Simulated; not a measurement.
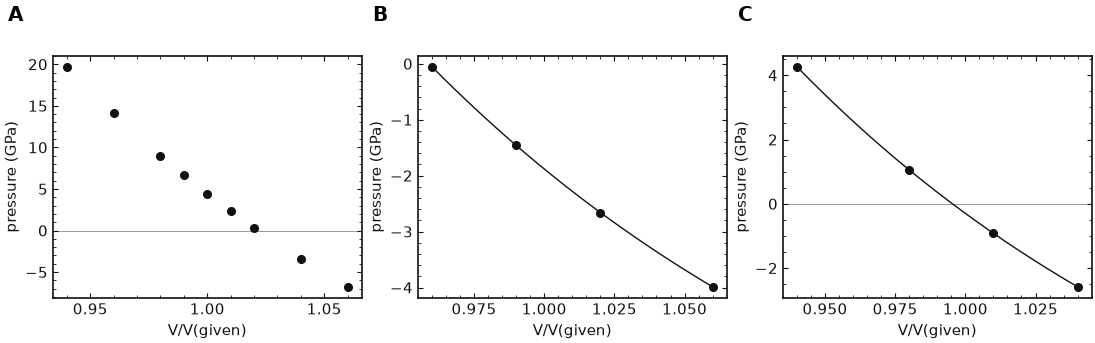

Each panel shows the pressure against V/V(given) for one of these solids: Ba₂HN, R-3m (No. 166), 24.0 Å³/atom; ScIn₃, Pm-3m (No. 221), 22.2 Å³/atom; Ti₂O, P-3m1 (No. 164), 11.6 Å³/atom.

Computed with an electronic-structure code: periodic Kohn-Sham DFT of a crystal at fixed atoms, scaled to the stated factor times the given cell; pressure positive in compression, energy less spherical unpolarised free atoms. Level: PBEsol.

> Match the panels to the solids.

A is Ti₂O (pressure from −6.8 GPa to 19.7 GPa); B is Ba₂HN (pressure from −3.988 GPa to −0.053 GPa); C is ScIn₃ (pressure from −2.585 GPa to 4.266 GPa).

For Ba₂HN, limits of the calculation: PAW files made with PBE; field gradient without spin-orbit coupling on heavy atoms; no spin-orbit coupling on heavy atoms; the volumes run don't bracket the minimum of the energy, so any equilibrium value is extrapolated; the atomic fractions, and in a volume scan the shape, are frozen while scaling, which makes layered, chain and framework solids too stiff.

For ScIn₃, limits of the calculation: PAW files made with PBE; field gradient without spin-orbit coupling on heavy atoms; no gap: field gradients move with the k mesh.

For Ti₂O, limits of the calculation: no gap: field gradients move with the k mesh; the atomic fractions, and in a volume scan the shape, are frozen while scaling, which makes layered, chain and framework solids too stiff.

Cost: 17 timed runs behind this (inputs of 3 to 4 atoms) needed 9.6 to 31 s of wall time each (median 17 s), on one thread of various Arm Neoverse and Intel Xeon processors. Launch command: `dft run input.yaml --threads 1 --pin off --max-ram 4096MiB --backend cpu --events-out ev --progress --plain --runs-dir out`. The hosts were shared, and the program was a development build.
